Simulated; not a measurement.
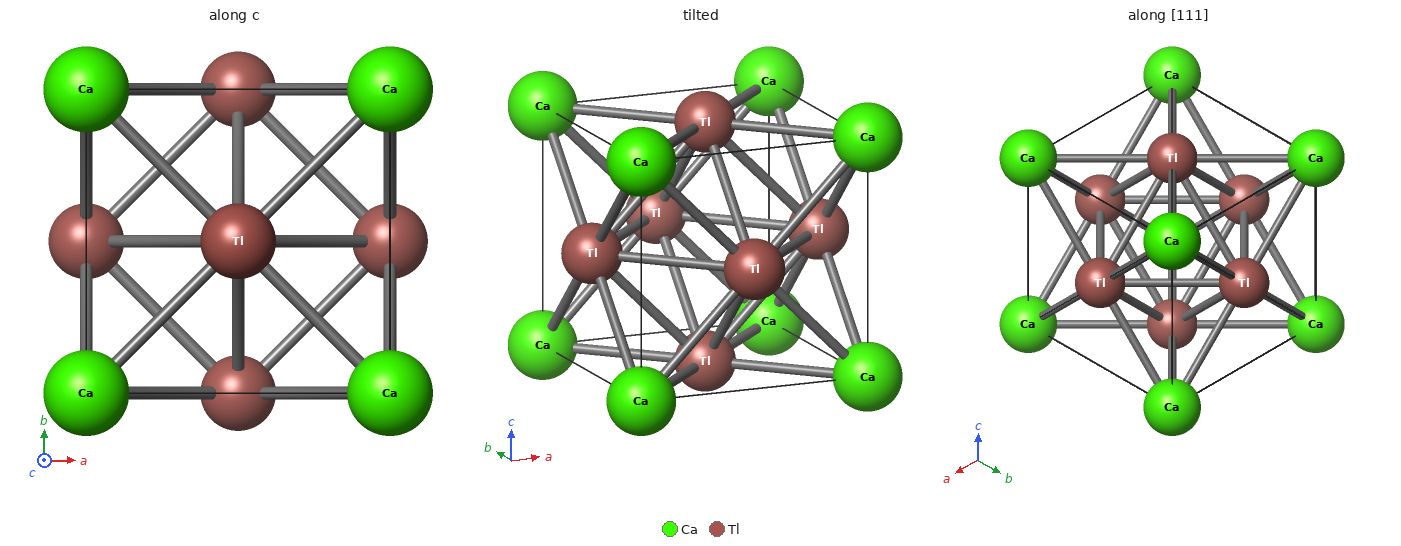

Drawn in the ball-and-stick manner and seen along the c axis, slightly off an axis and along [111]. The frame is the conventional unit cell; atoms at its boundary are shown with their periodic copies. Cell: a = 4.794 Å, b = 4.794 Å, c = 4.794 Å, α = 90.00°, β = 90.00°, γ = 90.00°.

Explain the picture.

- Its composition is CaTl$_{3}$.
- The space group is Pm-3m (No. 221); the lattice is primitive cubic.
- In terms of structure types, this is Cu₃Au (L1₂) type.
- Counting shared atoms by their share gives 1 Ca, 3 Tl, or 4 atoms.
- Ca is linked to twelve Tl in a cuboctahedral arrangement at about 3.4 Å. Tl bonds to eight Tl and four Ca in a cuboctahedral arrangement (about 3.4 Å to Tl, 3.4 Å to Ca).
- The bonds build a three-dimensional framework.

Starting structure: a structure as deposited in the Crystallography Open Database. Earlier steps of the study may have refined or changed the cell and positions. An electronic-structure calculation with the program was run on it.

Run time: the PBE single point behind this (4 atoms in its input) took 13 s of wall time on one thread of Arm Neoverse V1. Launch command: `dft run input.yaml --threads 1 --pin off --max-ram 2560MiB --backend cpu --events-out ev --progress --plain --runs-dir out`. The host was shared with other jobs. The program was a development build.
